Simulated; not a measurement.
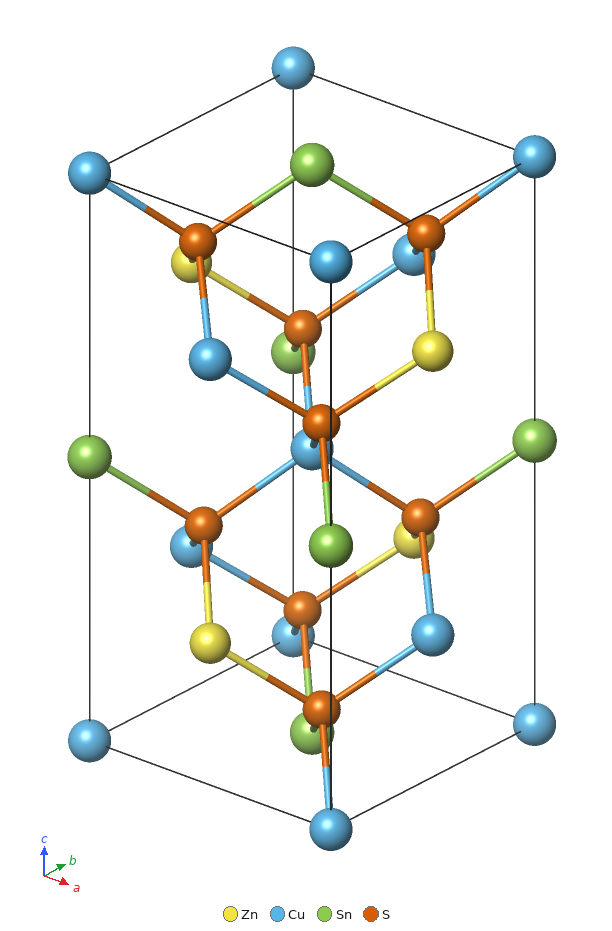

The figure gives a ball-and-stick picture of the atoms, viewed from a general direction. The edges of the conventional unit cell are marked.

The composition is ZnCu2SnS4.

> Give the coordination environment of Cu.

Each Cu has four S in a tetrahedral arrangement.

> What does the coordination shell of S look like?

Each S has two Cu, one Zn and one Sn in a tetrahedral arrangement.

> What kind of network do the bonds form?

The bonds build a three-dimensional framework.

The structure was taken from a measured structure from the Crystallography Open Database. Earlier steps of the study, as a rule a relaxation of our own, may have changed the cell and positions, so they can lie some per cent off the listed ones. A calculation with the program used it as input.

Timing: a run of the PBEsol single point behind this (8 atoms in its input) needed 43 s of wall time on 2 threads of Intel Xeon Platinum 8488C (Sapphire Rapids), with a peak memory of 0.83 GiB. The host was shared, so the time is rough. The program was a development build.
